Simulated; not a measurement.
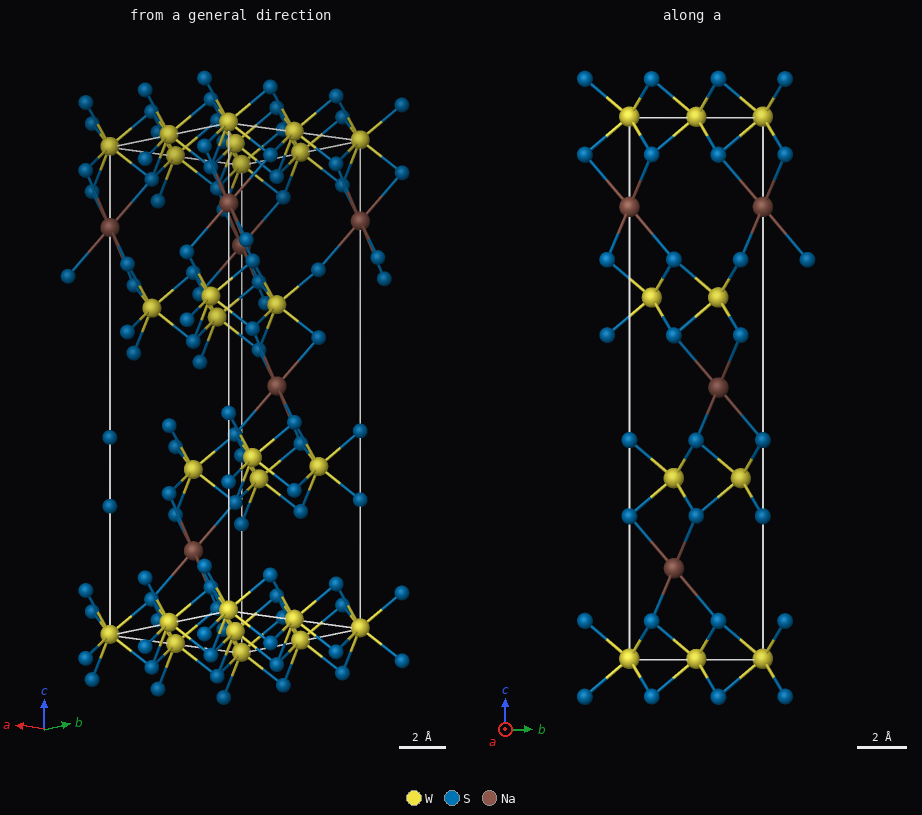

Shown here is a ball-and-stick view of the crystal, taken from a general direction and along the a axis. Atoms at the boundary of the drawn cell (a repeat of the simulation cell) (the box) are drawn once for each face, edge or corner they touch. A few atoms beyond the faces are included.

Cell dimensions are a = 6.375 Å, b = 6.375 Å, c = 22.423 Å, α = 90.00°, β = 90.00°, γ = 120.00°.

Pairs joined by sticks: Na–S up to 3.52 Å, S–W up to 3.04 Å (cut-off distances).

The composition is NaW$_{4}$S$_{8}$.

Describe the environment of the W atoms.

Each W has six S in a trigonal prismatic arrangement at about 2.4 Å. Some metal-metal contacts may not be counted.

Which atoms are bonded to Na?

Each Na has six S at about 2.8 Å. Some metal-metal contacts may not be counted.

Is the bonded network molecular, chain-like, layered or three-dimensional?

With all bonds counted the structure is a three-dimensional framework. Leaving out the bonds to Na, what remains is WS2 layers parallel to (001).

The initial geometry was a structure listed in the Materials Project, repeated into a supercell with a point defect put in. Later steps of the study changed the cell or its atoms. A calculation with the program used it as input.

The PBE path search behind this (13 atoms in its input) needed 14 min on 4 threads of Intel Xeon at 2.5 GHz (Skylake/Cascade Lake), with a peak memory of 1.8 GiB. The command was `dft run input.yaml --threads 4 --pin off --max-ram 10240MiB --backend cpu --events-out ev --progress --plain --runs-dir out`. The host was shared, so the time is rough. The program was a development build.
